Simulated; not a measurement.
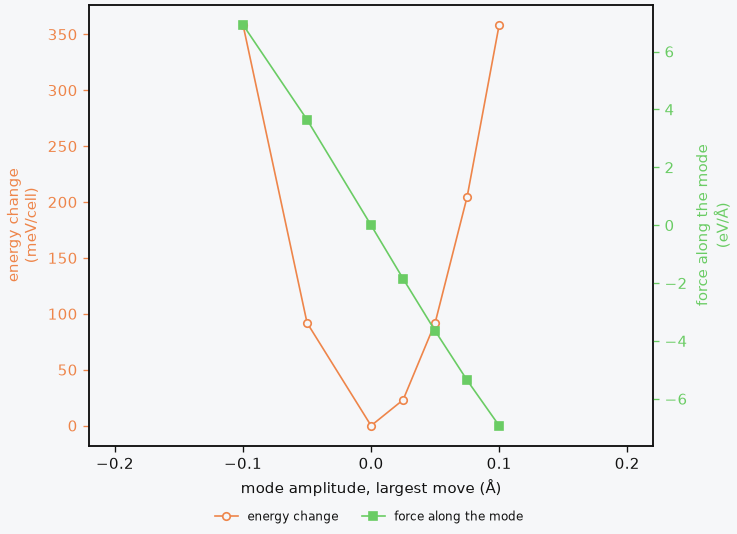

The figure shows the energy change and force along the mode against mode amplitude for BN, space group F-43m (No. 216).

Structure:
```xyz
2
Lattice="0.0000 1.8123 1.8123 1.8123 0.0000 1.8123 1.8123 1.8123 0.0000" Properties=species:S:1:pos:R:3 pbc="T T T"
B     0.0000    0.0000    0.0000
N     2.7185    2.7185    2.7185
```

Displacement pattern for amplitude 1 (x, y, z for each atom, in the order of the cell):
```csv
atom,x,y,z
B1,1.00,0.00,0.00
N2,-0.77,0.00,0.00
```

Method: a normal mode of the cell frozen into a crystal at growing amplitude, by plane-wave density functional theory with PAW datasets, free energies less that of the undisturbed cell; scalar-relativistic. Level: PBE, no spin polarisation.

- wave cutoff: 420 eV
- k mesh: 12×12×12
- occupations: Gaussian
- smearing width: 0.05 eV
- k shift: (0, 0, 0) (mesh steps)
- start: relaxed

The points at mode amplitude −0.15, −0.05, 0.1 and 0.2 follow from computed ones by symmetry.

The points at mode amplitude −0.200 Å, −0.150 Å, 0.125 Å, 0.150 Å, 0.175 Å and 0.200 Å are left out of the plot. What values does the calculation give there?

```json
{"mode amplitude, largest move (Å)": "-0.200", "energy change (meV/cell)": "1289.3", "force along the mode (eV/Å)": "11.0"}
{"mode amplitude, largest move (Å)": "-0.150", "energy change (meV/cell)": "772.4", "force along the mode (eV/Å)": "9.5"}
{"mode amplitude, largest move (Å)": "0.125", "energy change (meV/cell)": "549.5", "force along the mode (eV/Å)": "-8.3"}
{"mode amplitude, largest move (Å)": "0.150", "energy change (meV/cell)": "772.4", "force along the mode (eV/Å)": "-9.5"}
{"mode amplitude, largest move (Å)": "0.175", "energy change (meV/cell)": "1021.3", "force along the mode (eV/Å)": "-10.4"}
{"mode amplitude, largest move (Å)": "0.200", "energy change (meV/cell)": "1289.3", "force along the mode (eV/Å)": "-11.0"}
```

Run times: 9 of the runs behind this (PBE single point; inputs of 2 atoms) took 0.79 to 2.2 s of wall time each (median 1.5 s), on 1 to 2 threads of Arm Neoverse V1 or Arm Neoverse V2. Launch command of the longest: `dft run input.yaml --threads 2 --pin off --max-ram 5120MiB --backend cpu --events-out ev --progress --plain --runs-dir out`. The hosts were shared with other jobs. The program was a development build.
